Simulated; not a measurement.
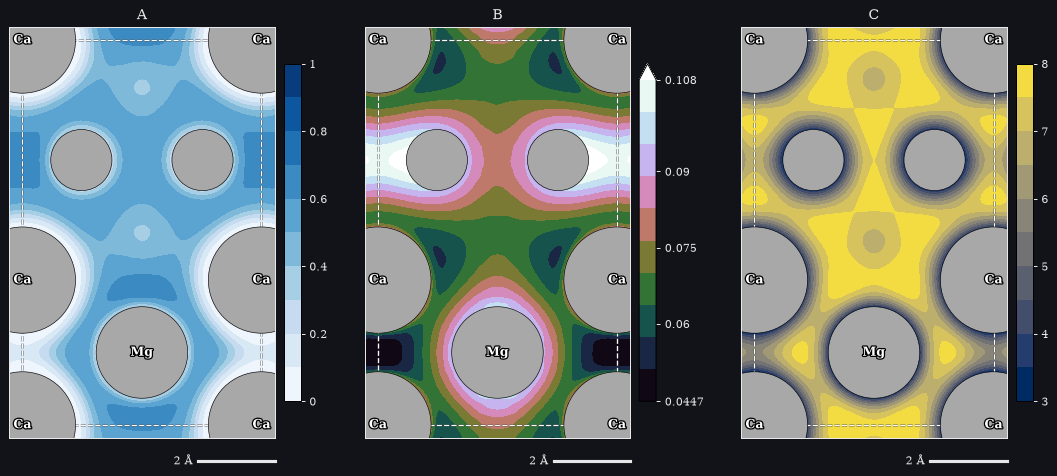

CaMg2: 3 fields on the (100) plane of the conventional cell, with unlabelled colour scales. Grey discs cover the atomic cores.

Space group P6₃/mmc.

Theory: DFT PBE, scalar-relativistic, plane waves, PAW.

> The panels show electron localisation function, electrostatic potential energy of an electron and valence pseudo-density in some order. Assign them.

Panel A: electron localisation function. Panel B: valence pseudo-density. Panel C: electrostatic potential energy of an electron (low next to the atoms, rising into the space between them). From the grid: Ca–Ca (3.78 Å): ρ is about 0.04 e/Å³ halfway; the ELF is about 0.15 at the midpoint; no localised pair shows between them.

Timing: the PBE cell relaxation behind this (12 atoms in its input) took 40 s of wall time on 4 threads of AMD EPYC 7R32 (Zen 2), with a peak memory of 1.2 GiB. The host was shared, and the program was a development build.
